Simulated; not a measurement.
```
CELL_PARAMETERS angstrom
5.13860 0.00000 0.00000
0.00000 5.13860 0.00000
0.00000 0.00000 5.13860
ATOMIC_POSITIONS crystal
Mn 0.00000 0.00000 0.00000
Mn 0.50000 0.50000 0.00000
Mn 0.50000 0.00000 0.50000
Mn 0.00000 0.50000 0.50000
S 0.50000 0.00000 0.00000
S 0.00000 0.50000 0.00000
S 0.00000 0.00000 0.50000
S 0.50000 0.50000 0.50000
```

Space group Fm-3m; computed pressure about −11 GPa in this cell; spin-polarised.

Method: Kohn-Sham DFT of a periodic cell, LDA, built-in PAW.

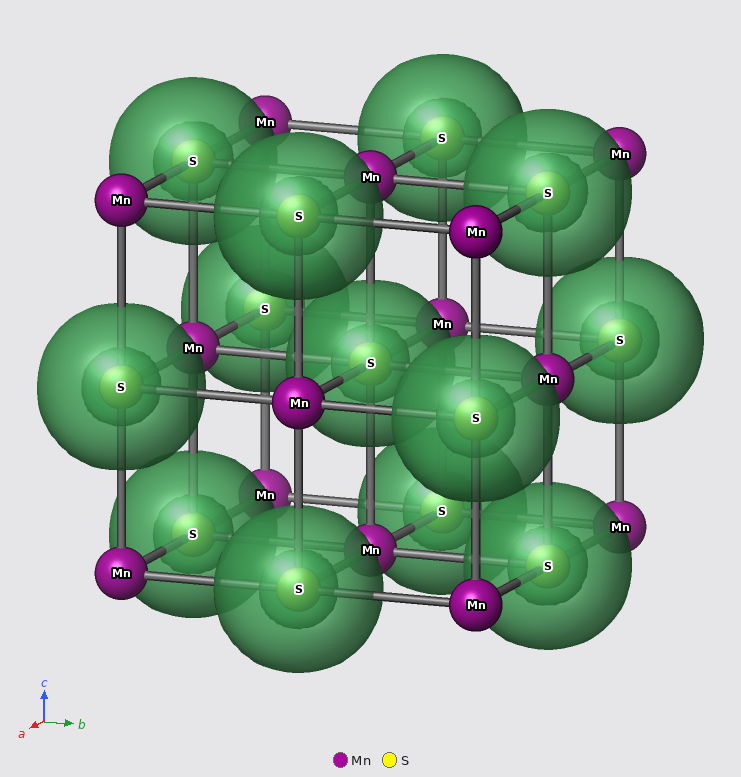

MnS. Isosurface of the ELF at 0.7 (green), seen slightly off an axis. Only the valence region is drawn (cores and ρ < 0.01 e/Å³ removed). Sticks mark near contacts.

Core electrons are frozen (PAW), and the valence fields are smoothed inside the atomic spheres.

Q: Identify the bonds, lone pairs and shells in this picture.

A: At this value the surface marks out four regions wrapped around S (the valence shell of each), counted in one cell of 8 atoms. Any copies at cell faces, edges or corners count once. Profiles from the grid: Mn–S (2.57 Å): the ELF peaks at about 0.85 in the valence shell of S, 0.8 Å from its nucleus, and is about 0.40 at the midpoint.

The LDA single point behind this (2 atoms in its input) took 2.4 s of wall time on 2 threads of Arm Neoverse V1, with a peak memory of 0.31 GiB. Command: `dft run input.yaml --threads 2 --pin off --max-ram 5632MiB --backend cpu --events-out ev --progress --plain --runs-dir out`. The host was shared, so the time is rough. The program was a development build.
